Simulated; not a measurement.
**Run report: Zr₈MnSi₇O₃₂ (charge +1), geometry relaxation (part 3 of 3)**

Continued. System: Zr₈MnSi₇O₃₂ (defect cell, 48 atoms in the cell, total charge +1). Method: DFT PBE, scalar-relativistic, plane waves, PAW, spin-polarised; cutoff 420 eV, 2×2×2 k-mesh, Gaussian smearing of 0.01 eV, collinear spins. The structure derives from a Materials Project entry. It belongs to a series of runs on one base structure; here: Mn on a Si site (b), charge +1, atoms relaxed at the host's cell, started again with a moment of 4 μB.

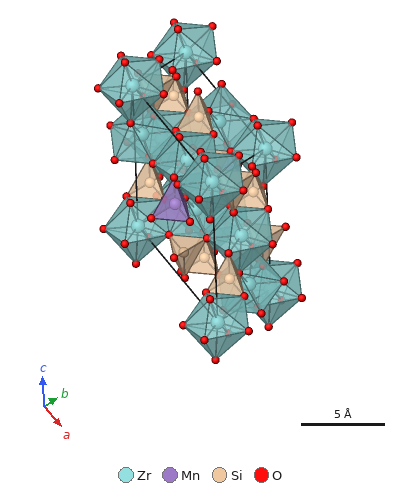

Fig. 1: The geometry at step 2 of the log (polyhedral view of the cell of the calculation, seen slightly off an axis; polyhedra are completed across the faces of the cell).

**The program's output, continued**
```
  k-point 2 ↑: bands = ["-73.0831", "-41.9889", "-41.7642", "-41.7642", "-39.9372", "-39.9365", "-39.8109", "-39.8105", "-39.8105", "-39.8100", "-39.6801", "-39.6795", "-18.2018", "-18.1722", "-18.1722", "-18.1258", "-18.0795", "-18.0795", "-18.0040", "-17.9808", "-17.9808", "-17.9665", "-17.9242", "-17.9109", "-17.9109", "-17.9084", "-17.9057", "-17.8973", "-17.8718", "-17.8718", "-17.7817", "-17.7394", "-17.7394", "-17.7079", "-17.6928", "-17.6928", "-10.7991", "-10.4622", "-10.2993", "-10.1454",
      "-10.1454", "-10.0940", "-10.0380", "-9.8946", "-9.6845", "-9.4551", "-9.4551", "-9.3633", "-9.2977", "-9.2086", "-9.0548", "-9.0548", "-9.0206", "-9.0092", "-9.0092", "-9.0066", "-8.9063", "-8.8887", "-8.7817", "-8.7529", "-8.7529", "-8.7481", "-8.6469", "-8.6469", "-8.5565", "-8.5565", "-8.4608", "-8.4608", "0.8128", "0.9439", "1.4440", "1.8391", "1.9350", "1.9350", "2.1123", "2.2654", "2.4351", "2.6389", "2.6480", "2.6480",
      "2.8748", "2.9842", "3.0751", "3.0792", "3.0792", "3.2479", "3.3215", "3.3792", "3.3792", "3.4707", "3.5061", "3.5061", "3.5559", "3.6345", "3.6360", "3.6360", "3.8030", "3.9091", "3.9091", "3.9253", "4.3249", "4.4885", "4.5680", "4.5920", "4.5920", "4.6931", "4.7717", "4.7717", "4.7847", "4.8135", "5.0250", "5.0250", "5.0477", "5.1873", "5.2113", "5.2113", "5.2616", "5.2996", "5.2996", "5.3273",
      "5.4149", "5.5392", "5.5495", "5.5495", "5.6991", "5.7111", "5.7111", "5.8736", "5.8736", "5.8968", "5.8968", "6.0113", "6.0567", "6.1523", "6.1954", "6.3716", "6.3840", "6.3840", "6.4788", "6.4788", "6.5374", "6.6393", "6.6599", "6.7263", "6.7263", "6.7903", "6.8110", "6.9107", "6.9289", "7.0094", "7.0094", "7.0232", "7.0794", "7.0794", "7.1073", "7.2315", "7.2315", "7.2885", "7.4326", "7.4326",
      "7.5057", "7.5901", "7.5901", "7.8680", "8.1738", "8.4844", "9.6488", "10.3593", "10.3593", "12.5018", "12.6529", "12.6529", "12.6567", "12.7471", "13.0207", "13.1889", "13.1889", "13.2554", "13.4331", "13.4338", "13.4952", "13.4952", "13.5819", "13.6756", "13.6756", "13.6761", "13.8544", "13.8781", "13.8901", "13.8901", "13.9149", "14.1127", "14.1754", "14.6373", "14.6373", "14.7321", "14.7797", "14.7797", "14.7838", "14.8407",
      "15.0326", "15.0326", "15.0362", "15.1299", "15.5947", "15.7123", "16.1078", "16.1521", "16.1538", "16.1538", "16.7602", "16.7602", "16.8207", "16.8592", "17.1950"]
  k-point 2 ↓: bands = ["-71.2417", "-40.1779", "-40.0072", "-40.0072", "-39.9320", "-39.9286", "-39.8073", "-39.8069", "-39.8069", "-39.8064", "-39.6798", "-39.6792", "-18.1917", "-18.1650", "-18.1650", "-18.1164", "-18.0763", "-18.0763", "-17.9954", "-17.9780", "-17.9780", "-17.9637", "-17.9174", "-17.9087", "-17.9087", "-17.9060", "-17.9025", "-17.8934", "-17.8653", "-17.8653", "-17.7815", "-17.7382", "-17.7382", "-17.7067", "-17.6913", "-17.6913", "-10.7890", "-10.4606", "-10.2956", "-10.1422",
      "-10.1422", "-10.0782", "-10.0366", "-9.8224", "-9.6333", "-9.3582", "-9.3582", "-9.3490", "-9.2294", "-9.1941", "-9.0266", "-9.0266", "-9.0171", "-9.0053", "-8.9997", "-8.9997", "-8.8962", "-8.8795", "-8.7809", "-8.7512", "-8.7512", "-8.7470", "-8.6449", "-8.6449", "-8.5551", "-8.5551", "-8.4593", "-8.4593", "0.8189", "0.9492", "1.4501", "1.8508", "1.9622", "1.9622", "2.1137", "2.4436", "2.5544", "2.7952", "2.8146", "2.8146",
      "2.9623", "3.0770", "3.1119", "3.1119", "3.1435", "3.2586", "3.3236", "3.4020", "3.4020", "3.5261", "3.5261", "3.5523", "3.6546", "3.6546", "3.7141", "3.7687", "3.9562", "3.9683", "3.9683", "4.1079", "4.3928", "4.6016", "4.6168", "4.6168", "4.6468", "4.7014", "4.7865", "4.7865", "4.8114", "5.0029", "5.0615", "5.0615", "5.0657", "5.2111", "5.2560", "5.2560", "5.2779", "5.3175", "5.3175", "5.3412",
      "5.5222", "5.5667", "5.5991", "5.5991", "5.7176", "5.7176", "5.7320", "5.8769", "5.8769", "5.9199", "5.9199", "6.0210", "6.0772", "6.1958", "6.2501", "6.4017", "6.4235", "6.4235", "6.5061", "6.5061", "6.5768", "6.6637", "6.7236", "6.7442", "6.7442", "6.8195", "6.8554", "6.9217", "6.9630", "7.0180", "7.0180", "7.0360", "7.0846", "7.0846", "7.1145", "7.2531", "7.2531", "7.2970", "7.4379", "7.4379",
      "7.5133", "7.5940", "7.5940", "7.8782", "9.9614", "10.0634", "10.3396", "10.9976", "10.9976", "12.5123", "12.6627", "12.6960", "12.6960", "12.7601", "13.0454", "13.1991", "13.1991", "13.2888", "13.4454", "13.4503", "13.4992", "13.4992", "13.5973", "13.6792", "13.6890", "13.6890", "13.8771", "13.8811", "13.8961", "13.8961", "13.9274", "14.1167", "14.1848", "14.6581", "14.6581", "14.7425", "14.7822", "14.7822", "14.7957", "14.8817",
      "15.0374", "15.0412", "15.0412", "15.1372", "15.6110", "15.7193", "16.1214", "16.1531", "16.1695", "16.1695", "16.7716", "16.7716", "16.8235", "16.8789", "17.2238"]
--- Relaxed structure (2 steps of the walk, 2 accepted, 0 SCFs on fresh bases) ---
  F+E_penalty+E_count = -60053.79382111 eV   max|allowed force component| = 7.431e-3 eV/Å
  atoms:
    - { symbol: Zr, position: [0.49999999999999994, 0.2534044413999999, 0.7534044413999998] }
    - { symbol: Zr, position: [0.0, 0.0, 0.0] }
    - { symbol: Zr, position: [0.49999999999999994, 0.7465955585999999, 0.2465955586] }
    - { symbol: Zr, position: [0.0, 0.4999999999999999, 0.4999999999999999] }
    - { symbol: Zr, position: [0.49999999999999994, 0.38062079809999994, 0.37125644589999995] }
    - { symbol: Zr, position: [0.009364352199999999, 0.12874355409999996, 0.6287435540999999] }
    - { symbol: Zr, position: [0.49999999999999994, 0.8712564458999998, 0.8806207980999998] }
    - { symbol: Zr, position: [-0.009364352199999999, 0.6193792018999998, 0.1193792018999999] }
    - { symbol: Mn, position: [0.49999999999999994, 0.9999999999999998, 0.4999999999999999] }
    - { symbol: Si, position: [0.0, 0.7499999999999999, 0.7499999999999999] }
    - { symbol: Si, position: [0.49999999999999994, 0.49999999999999994, 0.0] }
    - { symbol: Si, position: [0.0, 0.24999999999999994, 0.24999999999999994] }
    - { symbol: Si, position: [1.0007987728999999, 0.8750060310999999, 0.37500603109999986] }
    - { symbol: Si, position: [0.49999999999999994, 0.6257927418, 0.6249939688999999] }
    - { symbol: Si, position: [0.9992012270999999, 0.3742072582, 0.8742072581999998] }
    - { symbol: Si, position: [0.49999999999999994, 0.12499396889999999, 0.1257927418] }
    - { symbol: O, position: [0.31225558614999993, 0.8128526247749999, 0.312852624775] }
    - { symbol: O, position: [0.8157065800999999, 0.5686386308999999, 0.5669147122999999] }
    - { symbol: O, position: [0.3181824502999999, 0.3187431266999999, 0.8187431267] }
    - { symbol: O, position: [0.8157065800999999, 0.06691471230000001, 0.0686386309] }
    - { symbol: O, position: [0.0005497280499999794, 0.6927908680249999, 0.3758187316249999] }
    - { symbol: O, position: [0.49999999999999994, 0.4433477911999999, 0.6256793928] }
    - { symbol: O, position: [-0.0005497280499999945, 0.19224113997499997, 0.8752690035749999] }
    - { symbol: O, position: [0.49999999999999994, 0.9424392958999999, 0.12956962829999993] }
    - { symbol: O, position: [1.0005497280499998, 0.8758187316249999, 0.19279086802499995] }
    - { symbol: O, position: [0.49999999999999994, 0.6295696282999999, 0.4424392958999999] }
    - { symbol: O, position: [-0.0005497280499999945, 0.3752690035749999, 0.6922411399749999] }
    - { symbol: O, position: [0.49999999999999994, 0.12567939280000004, 0.9433477911999999] }
    - { symbol: O, position: [0.18429341989999995, 0.2529320507999999, 0.25120813219999993] }
    - { symbol: O, position: [0.6877444138499998, 0.000597038625000032, 0.500597038625] }
    - { symbol: O, position: [0.18429341989999995, 0.7512081321999998, 0.7529320507999998] }
    - { symbol: O, position: [0.6818175496999999, 0.5005606764, 0.000560676400000043] }
    - { symbol: O, position: [0.49999999999999994, 0.18714737522499997, 0.49940296137499995] }
    - { symbol: O, position: [1.0017239186, 0.9330852876999999, 0.7487918677999998] }
    - { symbol: O, position: [0.49999999999999994, 0.6812568733, 0.9994393235999999] }
    - { symbol: O, position: [0.9982760813999998, 0.4313613690999999, 0.24706794919999991] }
    - { symbol: O, position: [0.18713033239999996, 0.0575607041, 0.5575607041] }
    - { symbol: O, position: [0.6830278635999999, 0.8077588600249999, 0.8072091319749999] }
    - { symbol: O, position: [0.18233160159999998, 0.5566522087999999, 0.05665220879999999] }
    - { symbol: O, position: [0.6830278635999999, 0.307209131975, 0.30775886002499997] }
    - { symbol: O, position: [0.8176683983999998, 0.8743206071999998, 0.37432060719999993] }
    - { symbol: O, position: [0.3169721364, 0.6247309964249999, 0.6241812683749999] }
    - { symbol: O, position: [0.8128696675999999, 0.3704303716999999, 0.8704303716999999] }
    - { symbol: O, position: [0.3169721364, 0.12418126837500001, 0.12473099642499999] }
    - { symbol: O, position: [0.0017239185999999998, 0.24879186779999996, 0.4330852876999999] }
    - { symbol: O, position: [0.49999999999999994, 0.9994029613749998, 0.6871473752249999] }
    - { symbol: O, position: [-0.0017239185999999998, 0.7470679491999999, 0.9313613690999998] }
    - { symbol: O, position: [0.49999999999999994, 0.49943932359999993, 0.18125687329999995] }
--- Löwdin populations: 48 sites ---
  site symbol       q [e]    m [muB]
     0     Zr     10.4377     0.0115
     1     Zr     10.4042     0.0007
     2     Zr     10.4377     0.0115
     3     Zr     10.4042     0.0007
     4     Zr     10.4177     0.0072
     5     Zr     10.4177     0.0072
     6     Zr     10.4177     0.0072
     7     Zr     10.4177     0.0072
     8     Mn     13.7199     1.5275
     9     Si      2.3424     0.0003
    10     Si      2.3204     0.0003
    11     Si      2.3424     0.0003
    12     Si      2.3470    -0.0002
    13     Si      2.3470    -0.0002
    14     Si      2.3470    -0.0002
    15     Si      2.3470    -0.0002
    16      O      6.5225     0.0940
    17      O      6.7179     0.0011
    18      O      6.6983     0.0009
    19      O      6.7179     0.0011
    20      O      6.7213     0.0004
    21      O      6.7195    -0.0001
    22      O      6.7213     0.0004
    23      O      6.7154     0.0033
    24      O      6.7213     0.0004
    25      O      6.7154     0.0033
    26      O      6.7213     0.0004
    27      O      6.7195    -0.0001
    28      O      6.7179     0.0011
    29      O      6.5225     0.0940
    30      O      6.7179     0.0011
    31      O      6.6983     0.0009
    32      O      6.5225     0.0940
    33      O      6.7179     0.0011
    34      O      6.6983     0.0009
    35      O      6.7179     0.0011
    36      O      6.7154     0.0033
    37      O      6.7213     0.0004
    38      O      6.7195    -0.0001
    39      O      6.7213     0.0004
    40      O      6.7195    -0.0001
    41      O      6.7213     0.0004
    42      O      6.7154     0.0033
    43      O      6.7213     0.0004
    44      O      6.7179     0.0011
    45      O      6.5225     0.0940
    46      O      6.7179     0.0011
    47      O      6.6983     0.0009
  spilling = 0.007262 (of n_electrons = 330.000000)
```

**Trajectory as extended XYZ (Å, eV, eV/Å), 2 frames, from step=1 to step=2**
```
48
Lattice="0.0000 6.6775 -6.0235 -6.6775 0.0000 6.0235 6.6775 0.0000 6.0235" Properties=species:S:1:pos:R:3:forces:R:3 step=1 energy=-60053.79382
Zr    3.3388    3.3388    3.0528    0.0000   0.0000   0.0010
Zr    0.0000    0.0000    0.0000    0.0000   0.0000   0.0000
Zr   -3.3388    3.3388    2.9707    0.0000   0.0000  -0.0010
Zr    0.0000    0.0000    6.0235    0.0000   0.0000   0.0000
Zr   -0.0625    3.3388    1.5172    0.0041   0.0000  -0.0003
Zr    3.3388    0.0625    4.5063    0.0000  -0.0041   0.0003
Zr    0.0625    3.3388    7.5407   -0.0041   0.0000  -0.0003
Zr   -3.3388   -0.0625    4.5063    0.0000   0.0041   0.0003
Mn   -3.3388    3.3388    6.0235    0.0000   0.0000   0.0000
Si    0.0000    0.0000    9.0352    0.0000   0.0000   0.0000
Si   -3.3388    3.3388    0.0000    0.0000   0.0000   0.0000
Si    0.0000    0.0000    3.0117    0.0000   0.0000   0.0000
Si   -3.3388    6.6829    1.5011    0.0000  -0.0075   0.0004
Si   -0.0053    3.3388    4.5223    0.0075   0.0000  -0.0004
Si    3.3388    6.6722    1.5011    0.0000   0.0075   0.0004
Si    0.0053    3.3388   -1.5011   -0.0075   0.0000  -0.0004
O    -3.3388    2.0851    4.8998    0.0000  -0.0007   0.0009
O    -0.0115    5.4469    1.9266    0.0005  -0.0002   0.0004
O     3.3388    2.1247    4.9351    0.0000   0.0023  -0.0026
O     0.0115    5.4469   -4.0969   -0.0005  -0.0002   0.0004
O    -2.1166    0.0037    6.4334    0.0000   0.0059   0.0005
O     1.2175    3.3388    3.4275    0.0000   0.0000  -0.0021
O     4.5609   -0.0037    6.4334    0.0000  -0.0059   0.0005
O    -5.4280    3.3388    3.4455    0.0009   0.0000   0.0013
O    -4.5609    6.6812    0.4100    0.0000   0.0059   0.0005
O    -1.2496    3.3388    3.4455   -0.0009   0.0000   0.0013
O     2.1166   -0.0037    6.4334    0.0000  -0.0059   0.0005
O     5.4600    3.3388    3.4275    0.0000   0.0000  -0.0021
O    -0.0115    1.2306    1.9266    0.0005   0.0002   0.0004
O     3.3388    4.5924   -1.1237    0.0000   0.0007   0.0009
O     0.0115    1.2306    7.9501   -0.0005   0.0002   0.0004
O    -3.3388    4.5529   -1.0884    0.0000  -0.0023  -0.0026
O     2.0851    3.3388    1.1237   -0.0007   0.0000  -0.0009
O    -1.2306    6.6890    4.0969   -0.0002  -0.0005  -0.0004
O     2.1247    3.3388    7.1119    0.0023   0.0000   0.0026
O    -1.2306    6.6660   -1.9266   -0.0002   0.0005  -0.0004
O     3.3388    1.2496    2.5780    0.0000   0.0009  -0.0013
O    -0.0037    4.5609    5.6135   -0.0059   0.0000  -0.0005
O    -3.3388    1.2175    2.5960    0.0000   0.0000   0.0021
O     0.0037    4.5609   -0.4100    0.0059   0.0000  -0.0005
O    -3.3388    5.4600    2.5960    0.0000   0.0000   0.0021
O    -0.0037    2.1166    5.6135   -0.0059   0.0000  -0.0005
O     3.3388    5.4280    2.5780    0.0000  -0.0009  -0.0013
O     0.0037    2.1166   -0.4100    0.0059   0.0000  -0.0005
O     1.2306    0.0115    4.0969    0.0002  -0.0005  -0.0004
O    -2.0851    3.3388    7.1472    0.0007   0.0000  -0.0009
O     1.2306   -0.0115   10.1204    0.0002   0.0005  -0.0004
O    -2.1247    3.3388    1.0884   -0.0023   0.0000   0.0026
48
Lattice="0.0000 6.6775 -6.0235 -6.6775 0.0000 6.0235 6.6775 0.0000 6.0235" Properties=species:S:1:pos:R:3:forces:R:3 step=2 energy=-60053.79382
Zr    3.3388    3.3388    3.0528    0.0000   0.0000   0.0010
Zr    0.0000    0.0000    0.0000    0.0000   0.0000   0.0000
Zr   -3.3388    3.3388    2.9707    0.0000   0.0000  -0.0010
Zr    0.0000    0.0000    6.0235    0.0000   0.0000   0.0000
Zr   -0.0625    3.3388    1.5172    0.0037   0.0000  -0.0004
Zr    3.3388    0.0625    4.5063    0.0000  -0.0037   0.0004
Zr    0.0625    3.3388    7.5407   -0.0037   0.0000  -0.0004
Zr   -3.3388   -0.0625    4.5063    0.0000   0.0037   0.0004
Mn   -3.3388    3.3388    6.0235    0.0000   0.0000   0.0000
Si    0.0000    0.0000    9.0352    0.0000   0.0000   0.0000
Si   -3.3388    3.3388    0.0000    0.0000   0.0000   0.0000
Si    0.0000    0.0000    3.0117    0.0000   0.0000   0.0000
Si   -3.3388    6.6829    1.5011    0.0000  -0.0074   0.0003
Si   -0.0053    3.3388    4.5223    0.0074   0.0000  -0.0003
Si    3.3388    6.6722    1.5011    0.0000   0.0074   0.0003
Si    0.0053    3.3388   -1.5011   -0.0074   0.0000  -0.0003
O    -3.3388    2.0851    4.8998    0.0000  -0.0006   0.0010
O    -0.0115    5.4469    1.9266    0.0005  -0.0001   0.0004
O     3.3388    2.1247    4.9351    0.0000   0.0023  -0.0025
O     0.0115    5.4469   -4.0969   -0.0005  -0.0001   0.0004
O    -2.1166    0.0037    6.4334    0.0001   0.0058   0.0005
O     1.2175    3.3388    3.4275    0.0001   0.0000  -0.0022
O     4.5609   -0.0037    6.4334    0.0001  -0.0058   0.0005
O    -5.4280    3.3388    3.4455    0.0009   0.0000   0.0013
O    -4.5609    6.6812    0.4100   -0.0001   0.0058   0.0005
O    -1.2496    3.3388    3.4455   -0.0009   0.0000   0.0013
O     2.1166   -0.0037    6.4334   -0.0001  -0.0058   0.0005
O     5.4600    3.3388    3.4275   -0.0001   0.0000  -0.0022
O    -0.0115    1.2306    1.9266    0.0005   0.0001   0.0004
O     3.3388    4.5924   -1.1237    0.0000   0.0006   0.0010
O     0.0115    1.2306    7.9501   -0.0005   0.0001   0.0004
O    -3.3388    4.5529   -1.0884    0.0000  -0.0023  -0.0025
O     2.0851    3.3388    1.1237   -0.0006   0.0000  -0.0010
O    -1.2306    6.6890    4.0969   -0.0001  -0.0005  -0.0004
O     2.1247    3.3388    7.1119    0.0023   0.0000   0.0025
O    -1.2306    6.6660   -1.9266   -0.0001   0.0005  -0.0004
O     3.3388    1.2496    2.5780    0.0000   0.0009  -0.0013
O    -0.0037    4.5609    5.6135   -0.0058   0.0001  -0.0005
O    -3.3388    1.2175    2.5960    0.0000   0.0001   0.0022
O     0.0037    4.5609   -0.4100    0.0058   0.0001  -0.0005
O    -3.3388    5.4600    2.5960    0.0000  -0.0001   0.0022
O    -0.0037    2.1166    5.6135   -0.0058  -0.0001  -0.0005
O     3.3388    5.4280    2.5780    0.0000  -0.0009  -0.0013
O     0.0037    2.1166   -0.4100    0.0058  -0.0001  -0.0005
O     1.2306    0.0115    4.0969    0.0001  -0.0005  -0.0004
O    -2.0851    3.3388    7.1472    0.0006   0.0000  -0.0010
O     1.2306   -0.0115   10.1204    0.0001   0.0005  -0.0004
O    -2.1247    3.3388    1.0884   -0.0023   0.0000   0.0025
```

**Key numbers**

- outcome: converged
- electrons treated: 330
- free energy: −60053.7938 eV
- Fermi energy: 9.090 eV
- gap on the k-point mesh: 1.12 eV
- net moment of the cell: 2.00 μB
- integrated absolute moment: 2.15 μB
- final volume: 537.16 Å³
- largest force (length of the vector) at the end: 0.007 eV/Å
- hardware: 4 threads of Intel Xeon (Sapphire Rapids), 64 GiB of memory available, shared host
- wall time: 74 s (CPU time 4.5 min)
- peak memory: 2.7 GiB

**Remarks**

The cell is charged and computed with a neutralising background, so its energy and pressure depend on the cell and aren't those of a real crystal. Semilocal DFT without U tends to delocalise the d electrons of such compounds and to underestimate the gap.
